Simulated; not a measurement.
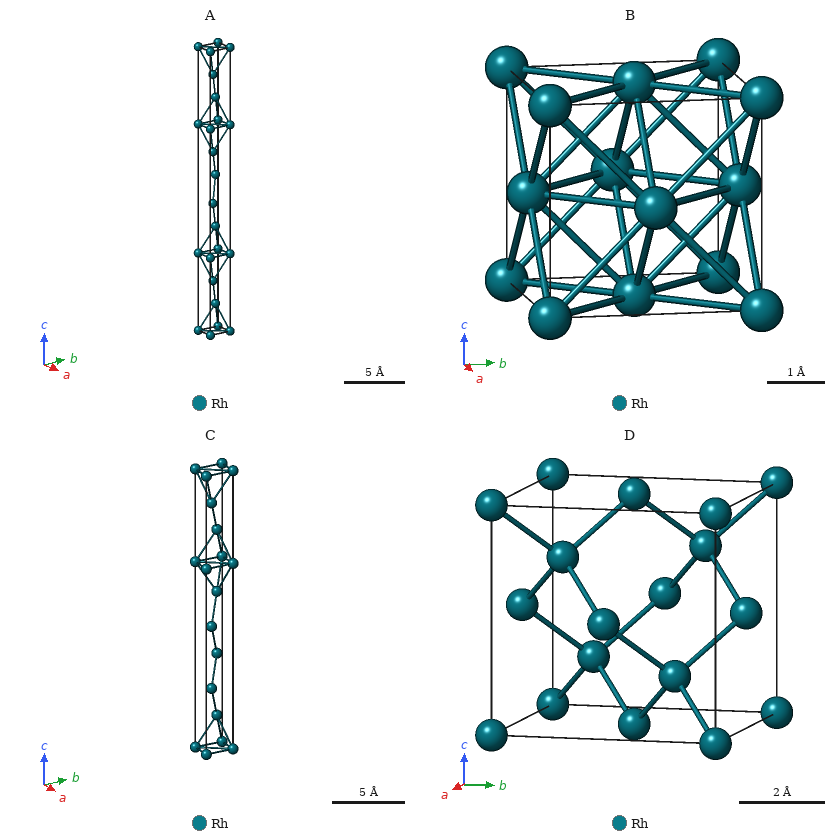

Four structures of Rh, each relaxed to rest (conventional cells in solid outline, small ones repeated, each panel with its own scale). Method: DFT PBE, scalar-relativistic, plane waves, PAW, without spin polarisation.

Question: What are the structures shown?

Answer: A: 11 atoms a cell on a primitive hexagonal lattice, P-3m1; B: face-centred cubic (Cu type), Fm-3m; C: 9 atoms a cell on a primitive hexagonal lattice, P3m1; D: diamond, Fd-3m.

Question: Which of these is lowest in energy, and how far above it do the others lie?

Answer: B, then A (+10 meV/atom), C (+20 meV/atom) and D (+1112 meV/atom), energies at zero smearing.

Question: Collect the results in a table.

Answer:
| panel | structure | E − E(lowest) (meV/atom) | volume (Å³/atom) | gap (eV) |
| --- | --- | --- | --- | --- |
| B | Fm-3m | 0 | 14.0 | metal |
| A | P-3m1 | 10 | 14.1 | metal |
| C | P3m1 | 20 | 14.1 | metal |
| D | Fd-3m | 1112 | 20.9 | metal |

Some of these may be structure types tried for this composition rather than known phases, and the most stable form need not be among them. Gaps are taken on the k-mesh, the band path or extra points of each run.

Wall-clock times: PBE single point (3 atoms), 0.62 s on 4 threads; PBE cell relaxation (3 runs, 2 to 11 atoms), 23 s to 9.9 min each on one thread. They ran on AMD EPYC 9R45 (Zen 5) or Arm Neoverse V2 (where recorded). The times give a sense of scale, and aren't a controlled comparison. Some hosts were shared with other jobs. The program was a development build.
